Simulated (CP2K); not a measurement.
**Al₂Pt: 6 runs along one coordinate**

System: Al₂Pt (Fm-3m, 3 atoms in the cell).
Method: Kohn-Sham DFT of a periodic cell, PBEsol, GTH-PBE with UZH-TZVP basis, no spin polarisation (CP2K 2026.2).

The 6 runs differ only in the geometry, by an even scaling of the cell at fixed fractional positions. The structure derives from an entry of the Crystallography Open Database.

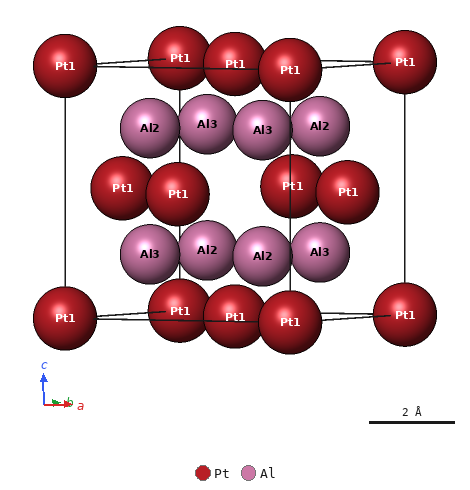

Figure 1. The structure of run 4 (spheres-only view of the cell 4 times as large as that of the calculation, set on its symmetry axes, seen at an oblique angle; atoms are numbered from 1 in the order of the input).

**Input of run 4**
```
&GLOBAL
  PROJECT al2pt_eos
  RUN_TYPE ENERGY_FORCE
  PRINT_LEVEL LOW
&END GLOBAL
&FORCE_EVAL
  METHOD QS
  STRESS_TENSOR ANALYTICAL
  &DFT
    BASIS_SET_FILE_NAME BASIS_MOLOPT_UZH
    POTENTIAL_FILE_NAME POTENTIAL_UZH
    WFN_RESTART_FILE_NAME previous-RESTART.kp
    &MGRID
      CUTOFF 450
      REL_CUTOFF 60
      NGRIDS 4
    &END MGRID
    &QS
      METHOD GPW
      EPS_DEFAULT 1.0E-9
    &END QS
    &KPOINTS
      SCHEME MONKHORST-PACK 8 8 8
      GAMMA_CENTERED T
      SYMMETRY T
      SYMMETRY_BACKEND SPGLIB
    &END KPOINTS
    &SCF
      SCF_GUESS RESTART
      EPS_SCF 1.0E-6
      MAX_SCF 100
      ADDED_MOS 15
      CHOLESKY OFF
      EPS_EIGVAL 1.0E-7
      &DIAGONALIZATION ON
        ALGORITHM STANDARD
      &END DIAGONALIZATION
      &MIXING ON
        METHOD BROYDEN_MIXING
        ALPHA 0.4
        BETA 1.5
        NBUFFER 8
      &END MIXING
      &SMEAR ON
        METHOD FERMI_DIRAC
        ELECTRONIC_TEMPERATURE [K] 300.557
      &END SMEAR
    &END SCF
    &XC
      &XC_FUNCTIONAL
        &GGA_X_PBE_SOL
        &END GGA_X_PBE_SOL
        &GGA_C_PBE_SOL
        &END GGA_C_PBE_SOL
      &END XC_FUNCTIONAL
    &END XC
    &PRINT
      &KPOINTS ON
      &END KPOINTS
      &MULLIKEN ON
      &END MULLIKEN
      &MO ON
        ENERGIES T
        OCCUPATION_NUMBERS T
        &EACH
          QS_SCF 0
        &END EACH
        ADD_LAST NUMERIC
      &END MO
    &END PRINT
  &END DFT
  &SUBSYS
    &CELL
      A 4.2066773872 0.0000000000 0.0000000000
      B 2.1033386936 3.6430894829 0.0000000000
      C 2.1033386936 1.2143631609 3.4347377037
      PERIODIC XYZ
    &END CELL
    &COORD
      Pt  0.0000000000 0.0000000000 0.0000000000
      Al  6.3100160808 3.6430894829 2.5760532778
      Al  2.1033386936 1.2143631610 0.8586844259
    &END COORD
    &KIND Pt
      BASIS_SET TZVP-MOLOPT-PBE-GTH-q18
      POTENTIAL GTH-PBE-q18
    &END KIND
    &KIND Al
      BASIS_SET TZVP-MOLOPT-PBE-GTH-q3
      POTENTIAL GTH-PBE-q3
    &END KIND
    &PRINT
      &ATOMIC_COORDINATES ON
      &END ATOMIC_COORDINATES
      &CELL ON
      &END CELL
      &SYMMETRY ON
      &END SYMMETRY
    &END PRINT
  &END SUBSYS
  &PRINT
    &FORCES ON
    &END FORCES
    &STRESS_TENSOR ON
    &END STRESS_TENSOR
  &END PRINT
&END FORCE_EVAL
```

Command:
```bash
OMP_NUM_THREADS=1 cp2k.psmp -i al2pt_eos.inp -o al2pt_eos.out
```

Lattice vectors (Å) and fractional positions of run 4:
```
   4.206677    0.000000    0.000000
   2.103339    3.643089    0.000000
   2.103339    1.214363    3.434738
Pt  0.000000  0.000000  0.000000
Al  0.750000  0.750000  0.750000
Al  0.250000  0.250000  0.250000
```

Run 5 differs from it as follows:
```diff
-      A 4.2066773872 0.0000000000 0.0000000000
-      B 2.1033386936 3.6430894829 0.0000000000
-      C 2.1033386936 1.2143631609 3.4347377037
+      A 4.2339942395 0.0000000000 0.0000000000
+      B 2.1169971198 3.6667465710 0.0000000000
+      C 2.1169971198 1.2222488570 3.4570418202
-      Al  6.3100160808 3.6430894829 2.5760532778
-      Al  2.1033386936 1.2143631610 0.8586844259
+      Al  6.3509913593 3.6667465710 2.5927813652
+      Al  2.1169971198 1.2222488570 0.8642604551
```

**Results, with one run withheld**

| run | volume per atom (Å³) | free energy per atom, from the lowest run given (meV) | pressure (GPa) |
| --- | --- | --- | --- |
| 1 | 16.170 | 30.44 | 10.21 |
| 2 | 16.514 | 12.48 | 6.58 |
| 3 | 16.858 | 1.91 | 3.32 |
| 4 | 17.546 | 0.00 | −2.24 |
| 5 | 17.890 | ? | ? |
| 6 | 18.234 | 19.58 | −6.71 |

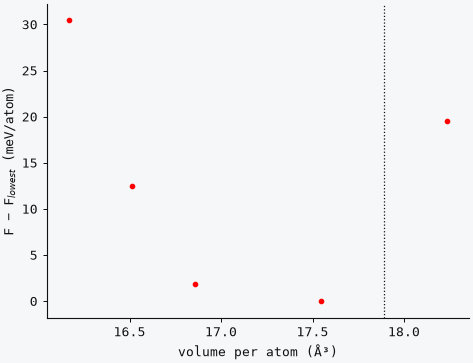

Figure 2. Free energy per atom of the runs given; the dotted line marks run 5.

Fit the runs given and predict run 5.

A cubic polynomial in V^(−2/3) (the Birch–Murnaghan form), fitted to the 5 runs given, misses them by under 0.01 meV per atom. With x = V^(−2/3) − 0.15103 Å⁻², it reads F = −0.92653 + 1854.9 x + 7.429e+05 x² + 8.901e+05 x³ (meV per atom). At run 5 it gives 7.38 meV per atom, and the run itself gives 7.39. The slope of the fit gives a pressure −dF/dV of −4.60 GPa there, and the run prints −4.60 GPa. The fit has its minimum at 17.251 Å³ per atom, where V d²F/dV² gives 137 GPa: the bulk modulus at this level, since symmetry fixes the shape and the positions.

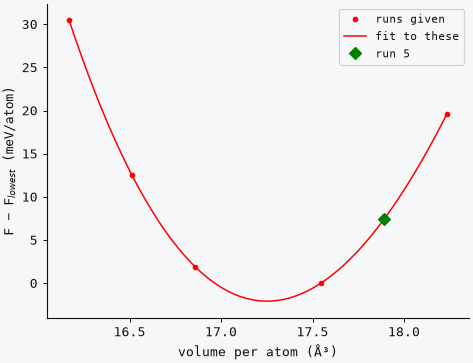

Figure 3. The fit and the withheld run.

**Some lines of the output (run 5)**
```
[...]
 CELL| Volume [angstrom^3]:                                            53.670518
 CELL_REF| Volume [angstrom^3]:                                        53.670518
                        Smear method:                                FERMI_DIRAC
  Step     Update method      Time    Convergence         Total energy    Change
  Fermi energy:                                                 0.29674525434792
  Total energy:                                              -124.32737701960907
  Total energy (extrapolated to T->0):                       -124.32731106116890
 MO| E(Fermi):            0.296745 a.u.          8.074849 eV
 MO| Band gap:            0.012723 a.u.          0.346198 eV
 MO| Band gap:            0.049724 a.u.          1.353052 eV
 MO| Band gap:            0.066631 a.u.          1.813134 eV
 MO| Band gap:            0.034135 a.u.          0.928849 eV
 MO| Band gap:            0.048078 a.u.          1.308277 eV
 MO| Band gap:            0.075149 a.u.          2.044905 eV
```

Notes: Spin–orbit coupling is left out, which matters for Pt.

Run times: 6 timed runs behind this (PBEsol single point; inputs of 3 atoms) took 2.2 to 3.1 min of wall time each (median 2.9 min), on one thread of AMD EPYC 7571. The hosts were shared with other jobs.
